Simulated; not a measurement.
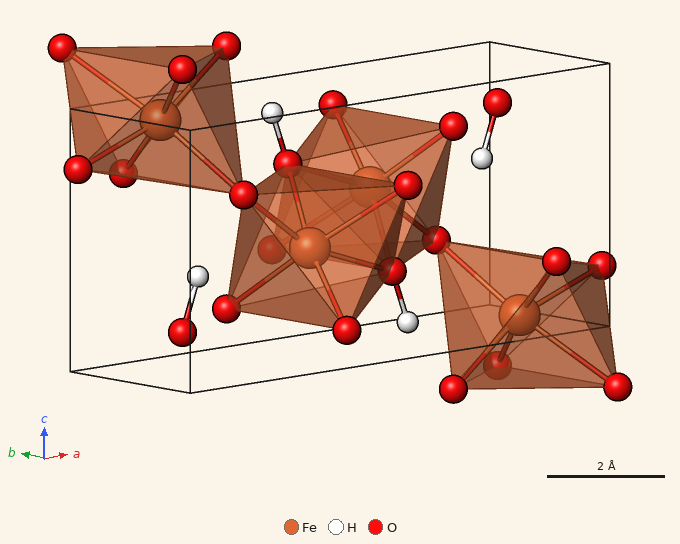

The structure (polyhedral view of the cell of the calculation, seen at an oblique angle; polyhedra are completed across the faces of the cell).

# Field-gradient calculation, with input and output: FeHO₂ (part 1 of 2)

FeHO₂ (Pnma, 16 atoms in the cell), computed with DFT, PBE, plane waves, PAW, spin-polarised.

**What the program printed**
```
Warning: where an SCF of this run starts from atoms to list the orders of its open shells, Fe (sites 0, 1, 2, 3, from 0) starts with 4.00 μB on its 3d shell, in the place of the 5.00 μB that the deck gives it: its open shells can hold no more by Hund's first rule. To start from spheres of the given moment, type scf.initial_density.shell_occupations: []
Engine: dft, aarch64-unknown-linux-gnu
Pseudopotentials: kind: paw
Pseudopotential: Fe, paw, valence charge 16, recommended cutoff 420 eV (normal), Fe.paw
Pseudopotential: H, paw, valence charge 1, recommended cutoff 420 eV (normal), H.paw
Pseudopotential: O, paw, valence charge 6, recommended cutoff 420 eV (normal), O.paw
Functional definition: PBE
  parameter kappa = 0.804
  parameter beta = 0.06672455060314922
  exchange = pbe_x(kappa = kappa, mu = beta*pi^2/3)
  correlation = pbe_c(beta = beta)
Crystal: 16 atoms, lattice volume = 138.076 Å³
Basis set: ecut = 420 eV, 2685 PW (Γ), exchange–correlation on 144×48×64 points (8 copies of the dense FFT grid, shifted against one another)
Bands: 84, of which v1, the nominal top of the filled ones, is band 58 counted from 1 (57 counted from 0)
Symmetry: 1 space group operations
k-points: 375 of 750 (time reversal used)
Non-local potential: Fe, projectors of the file, l = 0: 3, l = 1: 2, l = 2: 3, l = 3: 1
Non-local potential: H, projectors of the file, l = 0: 2, l = 1: 1
Non-local potential: O, projectors of the file, l = 0: 2, l = 1: 2, l = 2: 1
PAW form: soft (Blöchl's): semilocal exchange-correlation on the pseudo side does not see the compensation charge
PAW one-centre angular grid: Fe, 590 points (default); XC on 64 Gauss nodes
PAW one-centre angular grid: H, 110 points (default); XC on 64 Gauss nodes
PAW one-centre angular grid: O, 110 points (default); XC on 64 Gauss nodes
Initial density: superposition of atomic densities (chi_scale 0.1, normalization cell, long waves kept (reshape's long-wave potential 0.08 eV rms))
Starting moments: Σ|m| = 20 μB on 4 of 16 sites
Initial wavefunctions: pseudopotential atomic-orbital guess
Functional: x = pbe(κ = 0.804, μ = 0.2195149727645171), c = pbe(β = 0.06672455060314922)
SCF iter   1: F=—  HF=-22524.492523 eV  |F-HF|=—  |Δ(HF+E_count)|=         —  Δρ=1.52e-1 (↑4.25e-2 ↓1.52e-1)  dr2=3.87e1  dr2_m=6.32e0  M=10.537 μB ∫|m|=10.842 μB  β_m=0.30  ethr=3.10e-3  ⟨swp⟩=5.9  Hψ=226717  notcnv=0  defer=109
Mixer restart at iter 1: flushing history
preconditioner: auto → Kerker (q_TF=auto, 2.650 Å⁻¹)  [metal: Δε(μ)=0.000 eV  Ē_g=13.534 eV  σ=0.050 eV  W_gap=0.00  n_scr=44 (ndim 8)  ℏωp=29.0 eV  f_vac=0.000  D(μ)=14.39/eV (n_scr^D=182)]
spin=Collinear: Kerker preconditioning applied to the charge; magnetization (m = ρ↑ − ρ↓) channel mixes plain (no charge-response kernel on spin).
SCF iter   2: F=—  HF=-22523.041777 eV  |F-HF|=—  |Δ(HF+E_count)|=    1.45e0  Δρ=4.79e-2 (↑2.81e-2 ↓4.79e-2)  dr2=6.76e0  dr2_m=7.66e-1  M=12.571 μB ∫|m|=12.657 μB  β_m=0.36  ethr=3.10e-3  ⟨swp⟩=3.0  Hψ=134289  notcnv=0  defer=9512
SCF iter   3: F=—  HF=-22522.375324 eV  |F-HF|=—  |Δ(HF+E_count)|=   6.66e-1  Δρ=2.59e-2 (↑1.96e-2 ↓2.59e-2)  dr2=2.86e0  dr2_m=2.40e-1  M=12.781 μB ∫|m|=12.852 μB  β_m=0.60  ethr=3.10e-3  ⟨swp⟩=2.0  Hψ=80119  notcnv=0  defer=9560
SCF iter   4: F=—  HF=-22521.810204 eV  |F-HF|=—  |Δ(HF+E_count)|=   5.65e-1  Δρ=2.32e-2 (↑1.35e-2 ↓2.32e-2)  dr2=6.13e-1  dr2_m=3.19e-1  M=13.858 μB ∫|m|=13.895 μB  β_m=0.70  ethr=2.47e-3  ⟨swp⟩=2.4  Hψ=99273  notcnv=0  defer=9560
SCF iter   5: F=—  HF=-22521.889889 eV  |F-HF|=—  |Δ(HF+E_count)|=   7.97e-2  Δρ=2.92e-2 (↑1.65e-2 ↓2.92e-2)  dr2=5.29e-1  dr2_m=5.67e-1  M=14.816 μB ∫|m|=14.833 μB  β_m=0.77  ethr=5.28e-4  ⟨swp⟩=2.1  Hψ=80146  notcnv=0  defer=9536
SCF iter   6: F=-22519.782411 eV  HF=-22522.405204 eV  |F-HF|=2.62e0  |Δ(HF+E_count)|=   5.15e-1  Δρ=3.31e-2 (↑1.71e-2 ↓3.31e-2)  dr2=2.37e0  dr2_m=2.14e-1  M=13.556 μB ∫|m|=13.606 μB  β_m=0.53  ethr=4.56e-4  ⟨swp⟩=3.0  Hψ=125411  notcnv=0  defer=9536
SCF iter   7: F=-22521.806044 eV  HF=-22521.961610 eV  |F-HF|=1.56e-1  |Δ(HF+E_count)|=   4.44e-1  Δρ=1.54e-2 (↑1.03e-2 ↓1.54e-2)  dr2=2.12e-1  dr2_m=1.59e-1  M=16.340 μB ∫|m|=16.346 μB  β_m=0.73  ethr=4.56e-4  ⟨swp⟩=2.9  Hψ=128863  notcnv=0  defer=9576
SCF iter   8: F=-22521.938929 eV  HF=-22521.961723 eV  |F-HF|=2.28e-2  |Δ(HF+E_count)|=         —  Δρ=3.72e-3 (↑3.72e-3 ↓3.42e-3)  dr2=4.95e-2  dr2_m=7.83e-3  M=16.946 μB ∫|m|=16.952 μB  β_m=0.73  ethr=1.83e-4  ⟨swp⟩=2.2  Hψ=106007  notcnv=0  defer=9576
SCF iter   9: F=—  HF=-22521.959663 eV  |F-HF|=—  |Δ(HF+E_count)|=   2.06e-3  Δρ=6.75e-3 (↑5.00e-3 ↓6.75e-3)  dr2=1.32e-2  dr2_m=4.00e-2  M=16.509 μB ∫|m|=16.516 μB  β_m=0.61  ethr=4.26e-5  ⟨swp⟩=2.0  Hψ=105882  notcnv=0  defer=9580
SCF iter  10: F=—  HF=-22521.961054 eV  |F-HF|=—  |Δ(HF+E_count)|=   1.39e-3  Δρ=4.08e-3 (↑2.71e-3 ↓4.08e-3)  dr2=9.16e-3  dr2_m=1.28e-2  M=16.658 μB ∫|m|=16.666 μB  β_m=0.81  ethr=1.14e-5  ⟨swp⟩=2.2  Hψ=79298  notcnv=0  defer=9580
SCF iter  11: F=—  HF=-22521.961122 eV  |F-HF|=—  |Δ(HF+E_count)|=   6.81e-5  Δρ=7.61e-4 (↑2.83e-4 ↓7.61e-4)  dr2=1.58e-3  dr2_m=1.15e-4  M=16.810 μB ∫|m|=16.818 μB  β_m=0.90  ethr=7.90e-6  ⟨swp⟩=2.5  Hψ=103082  notcnv=0  defer=9580
SCF iter  12: F=—  HF=-22521.961036 eV  |F-HF|=—  |Δ(HF+E_count)|=   8.60e-5  Δρ=3.99e-4 (↑3.32e-4 ↓3.99e-4)  dr2=1.88e-4  dr2_m=1.32e-4  M=16.765 μB ∫|m|=16.773 μB  β_m=0.95  ethr=1.37e-6  ⟨swp⟩=2.5  Hψ=98330  notcnv=0  defer=9580
SCF iter  13: F=—  HF=-22521.961063 eV  |F-HF|=—  |Δ(HF+E_count)|=   2.68e-5  Δρ=3.70e-4 (↑2.74e-4 ↓3.70e-4)  dr2=9.34e-5  dr2_m=1.07e-4  M=16.758 μB ∫|m|=16.765 μB  β_m=0.83  ethr=1.62e-7  ⟨swp⟩=2.1  Hψ=96737  notcnv=0  defer=9580
SCF iter  14: F=—  HF=-22521.961064 eV  |F-HF|=—  |Δ(HF+E_count)|=   6.03e-7  Δρ=9.65e-5 (↑9.14e-5 ↓9.65e-5)  dr2=2.80e-5  dr2_m=4.63e-6  M=16.765 μB ∫|m|=16.773 μB  β_m=0.80  ethr=8.05e-8  ⟨swp⟩=2.0  Hψ=104465  notcnv=0  defer=9580
SCF iter  15: F=—  HF=-22521.961068 eV  |F-HF|=—  |Δ(HF+E_count)|=   4.60e-6  Δρ=4.24e-5 (↑4.24e-5 ↓3.76e-5)  dr2=1.99e-6  dr2_m=1.38e-6  M=16.766 μB ∫|m|=16.774 μB  β_m=0.87  ethr=2.41e-8  ⟨swp⟩=2.2  Hψ=103936  notcnv=0  defer=9580
SCF iter  16: F=—  HF=-22521.961069 eV  |F-HF|=—  |Δ(HF+E_count)|=   1.24e-6  Δρ=2.67e-5 (↑1.04e-5 ↓2.67e-5)  dr2=9.15e-7  dr2_m=2.26e-7  M=16.768 μB ∫|m|=16.776 μB  β_m=0.93  ethr=1.72e-9  ⟨swp⟩=2.0  Hψ=101842  notcnv=0  defer=9580
SCF iter  17: F=—  HF=-22521.961070 eV  |F-HF|=—  |Δ(HF+E_count)|=   2.82e-7  Δρ=9.53e-6 (↑6.80e-6 ↓9.53e-6)  dr2=2.85e-7  dr2_m=1.82e-8  M=16.768 μB ∫|m|=16.776 μB  β_m=0.97  ethr=7.88e-10  ⟨swp⟩=2.0  Hψ=104983  notcnv=0  defer=9580
SCF iter  18: F=—  HF=-22521.961070 eV  |F-HF|=—  |Δ(HF+E_count)|=   4.75e-8  Δρ=8.03e-6 (↑8.03e-6 ↓7.78e-6)  dr2=2.29e-7  dr2_m=1.21e-8  M=16.769 μB ∫|m|=16.776 μB  β_m=0.81  ethr=2.45e-10  ⟨swp⟩=2.0  Hψ=104360  notcnv=0  defer=9580
SCF iter  19: F=—  HF=-22521.961070 eV  |F-HF|=—  |Δ(HF+E_count)|=   1.61e-8  Δρ=4.26e-6 (↑3.21e-6 ↓4.26e-6)  dr2=3.85e-8  dr2_m=6.88e-9  M=16.769 μB ∫|m|=16.776 μB  β_m=0.90  ethr=1.97e-10  ⟨swp⟩=2.0  Hψ=103922  notcnv=0  defer=9580
SCF iter  20: F=—  HF=-22521.961070 eV  |F-HF|=—  |Δ(HF+E_count)|=   1.12e-8  Δρ=3.55e-6 (↑1.97e-6 ↓3.55e-6)  dr2=3.01e-8  dr2_m=3.33e-9  M=16.768 μB ∫|m|=16.776 μB  β_m=0.95  ethr=3.32e-11  ⟨swp⟩=2.8  Hψ=107322  notcnv=0  defer=9580
SCF iter  21: F=-22521.961070 eV  HF=-22521.961070 eV  |F-HF|=5.96e-8  |Δ(HF+E_count)|=   1.69e-9  Δρ=3.62e-6 (↑1.20e-6 ↓3.62e-6)  dr2=6.18e-8  dr2_m=2.48e-9  M=16.768 μB ∫|m|=16.776 μB  ethr=2.60e-11  ⟨swp⟩=8.7  Hψ=281386  notcnv=0
SCF 1 converged in 21 iterations: F = -22521.961070 eV  dr2 = 6.18e-8
  greatest PAW one-centre occupation: 1.003 electrons in one spin orbital (limit 2), on the Fe atom at site 1 (counted from 0), in its partial waves of l = 1
```

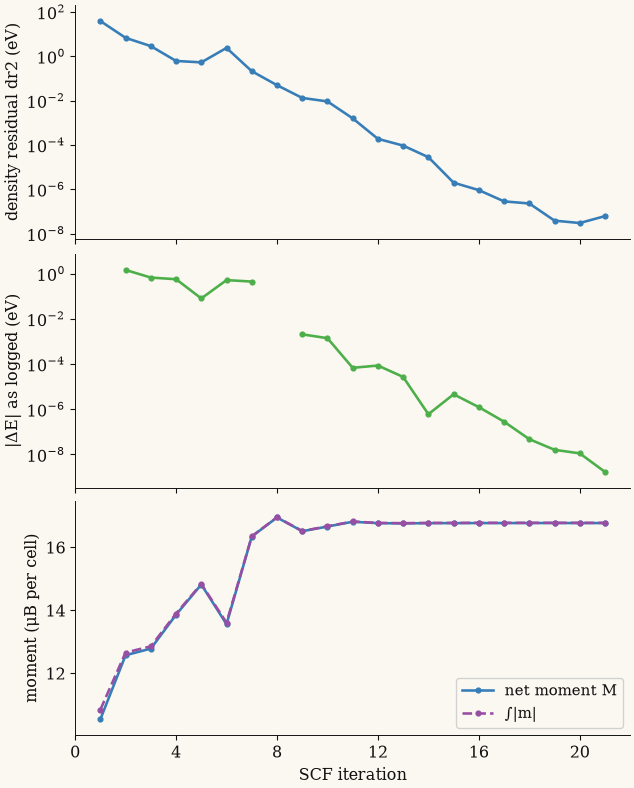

Convergence of the self-consistent field: density residual dr2, size of the energy change and magnetic moment against the SCF iteration. The residual falls unevenly and jumps up by a factor of two or more 2 times on the way down. The net moment goes from 10.5 to 16.8 μB per cell.

```
at 1 of the mixer's solves, the last at iteration 5, it left a direction of its history that read negative out of its fit and stepped the other way along it
WARN: an SCF from antiferromagnetic starting moments (5.00, -5.00, -5.00, 5.00, 0.00, 0.00, 0.00, 0.00, 0.00, 0.00, 0.00, 0.00, 0.00, 0.00, 0.00, 0.00 Bohr magnetons, atom by atom) was not made, by what the run has read of turns of its moments that order reads lower: the deck asks for what bars it, or types moments that do (magnetization.spin_polarized, in the input reference, names some of the keys), or the run goes by scf.lower_state_search: light, the default, which as a rule tries one only behind a close that has lost an order of both signs, or on which an open d or half-filled 4f shell of a PAW file has lost a moment that was set nearer to Hund's than to what is left; or, under a Hubbard U, one that names an f shell that the input leaves bare beside given moments, or a larger moment for a shell of low spin that is given one. standard, with a start from the atoms, tries one behind each close (in a relaxation, ahead of its steps or at their end). To set out from that order, type those moments (crystal.atoms[].spin; where shells were raised to Hund's moment, beside crystal.symmetry.detect: false) under scf.lower_state_search: light. The bands of the close that named these starting moments, or of the one ahead of a search that led to it (under cold or Methfessel-Paxton smearing those of the Gaussian ahead of it) read a cost of -1681.81 meV for the turn to them, carried on from a small turn (-1681.81 by the pairs of d shells alone)
SCF converged after 21 iterations
Magnetization: 16.7684 μB (66.3842 up, 49.6158 down)
Absolute magnetization: 16.7763 μB (∫|ρ↑−ρ↓|, with the PAW one-centre terms)
Spin contamination: 0.1147 ħ² per cell (⟨S²⟩ above its minimum at these occupations)
Per-site moments (μB) at R_I (Å): [(3.3331517888388875, 0.7938582683042863), (3.33318878160013, 0.7938582683042861), (3.333146976168784, 0.793858268304286), (3.333169915707785, 0.793858268304286), (0.004028660589139523, 0.41425333838656775), (0.004028639222062567, 0.41425333838656775), (0.004028640916263624, 0.41425333838656775), (0.004028631481185568, 0.41425333838656786), (0.2555910527630538, 0.6974913440643087), (0.2555957457379979, 0.6974913440643083), (0.2555915455181424, 0.6974913440643087), (0.2555959737256141, 0.6974913440643087), (0.07545027613450532, 0.41425333838656775), (0.07545058379954996, 0.41425333838656775), (0.07545108997395122, 0.41425333838656775), (0.07545127265550176, 0.41425333838656786)]
Free energy (F): -22521.961070 eV
Harris-Foulkes:  -22521.961070 eV  (|F-HF|=5.96e-8)
Internal energy: -22521.836908 eV  (E = F + TS)
E sigma→0 (E₀):  -22521.898989 eV
Entropy (-TS):   -0.124162 eV (-7.760 meV/atom)
Fermi energy:    9.061465 eV
--- Per-component energies (eV) ---
  E_band       = -1552.649580
  E_kinetic    = 2802.432660
  E_local      = -14503.140298  (includes V_loc(G=0)·N_el)
  E_nonlocal   = 1294.176235
  E_hartree    = 5859.872585
  E_xc         = -1081.864633
  E_vxc        = -1385.702417  (∫ρ·V_xc dr)
  E_paw        = -6734.133842  (= ΣΔE_a)
  E_vpaw       = -1480.175797  (= ΣTr[D̂ρ^β])
  E_aug_tail   = 0.017463  (compensation charges beyond the density's cutoff)
  E_ewald      = -10159.197077
  E_smearing   = -0.124162  (= −TS)
  E_closure    = 0.000000  (closes the sum)
  Σ components = -22521.961070   (vs F -22521.961070, Δ=0.00e0)
--- Forces (eV/Å), atoms counted from 1 ---
  atom   1  Fe     0.00352829     0.00000006    -0.00864297
  atom   2  Fe    -0.00378909    -0.00000006     0.00864577
  atom   3  Fe    -0.00364093     0.00000004    -0.00864993
  atom   4  Fe     0.00390549    -0.00000004     0.00865206
  atom   5  H     -0.00537691    -0.00000000    -0.01214032
  atom   6  H      0.00534698     0.00000000     0.01214210
  atom   7  H      0.00538489     0.00000002    -0.01215024
  atom   8  H     -0.00535508    -0.00000002     0.01214987
  atom   9  O      0.00394943     0.00000006    -0.00274349
  atom  10  O     -0.00389602    -0.00000006     0.00279060
  atom  11  O     -0.00404723     0.00000010    -0.00280920
  atom  12  O      0.00396177    -0.00000011     0.00281511
  atom  13  O     -0.00120267     0.00000005     0.00671996
  atom  14  O      0.00145422    -0.00000005    -0.00675067
  atom  15  O      0.00119407     0.00000004     0.00676292
  atom  16  O     -0.00141053    -0.00000003    -0.00677974
  max |Σ_I F_I| component: 1.18e-5 eV/Å
--- Stress (GPa, compression-positive) ---
        0.733752       0.000000       0.000006
        0.000000       0.675677       0.000000
        0.000007       0.000000       1.630019
  P = ⅓ Tr σ = 1.0131 GPa (10.131 kbar)
```

Timing: a run of the calculation behind this (16 atoms in its input) took 15 min (wall time) on 4 threads of Arm Neoverse V1, with a peak memory of 5.3 GiB. Command: `dft run input.yaml --threads 4 --pin off --max-ram 8192MiB --backend cpu --events-out ev --progress --plain --runs-dir out`. The host was shared with other jobs. The program was a development build.
